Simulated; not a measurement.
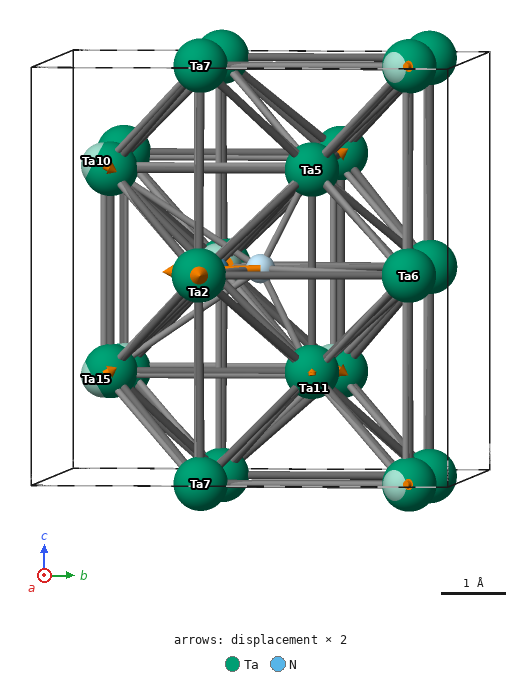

This is a relaxation of a defect cell of composition Ta₁₆N. The starting structure is drawn faded, the final one solid; orange arrows show the displacements, magnified 2 times.

The picture is a ball-and-stick view of the cell of the calculation (origin shifted), seen from a free direction.

Case: N interstitial, charge +0, atoms relaxed.

Method: DFT PBE, scalar-relativistic, plane waves, PAW. Set-up: plane-wave cutoff 420 eV; k-point mesh 4 × 4 × 4; occupations gaussian; smearing width 0.1 eV; mesh shifted by (0.5, 0.5, 0.5); no spin polarisation; atoms relaxed in a fixed cell; force threshold 0.02 eV/Å; at most 60 steps.

**Which element moves most?**

Nitrogen: up to 0.78 Å, against 0.31 Å for tantalum.

**What did the optimiser do to the structure, and how much energy did it gain?**

The atom that moves furthest is the N atom (0.78 Å roughly along −b). By element the largest moves are N 0.78 Å, Ta 0.31 Å. The cell stays as it was. Some distances before and after: N–Ta 2.933 → 3.714 Å, N–Ta 3.002 → 2.270 Å, N–Ta 2.972 → 2.270 Å, N–Ta 3.069 → 3.714 Å. Among the angles between lasting bonds that change: Ta–N–Ta 127.1° → 180.0°, Ta–N–Ta 125.9° → 90.0°, Ta–N–Ta 149.2° → 180.0°. The energy falls by 3.066 eV per cell of the calculation in 8 accepted moves (9 points after the start). The largest force component goes from 8.4 to 0.0085 eV/Å. 1 step only repeated the SCF at the same geometry. The run took 10 min on 4 threads of Arm Neoverse V1, on a shared host, peak memory 1.5 GiB.

Limits of the set-up: the cell has an odd number of electrons but was run without spin polarisation; the periodic images lie only 6.6 Å apart, so the values are limited by the cell's size.
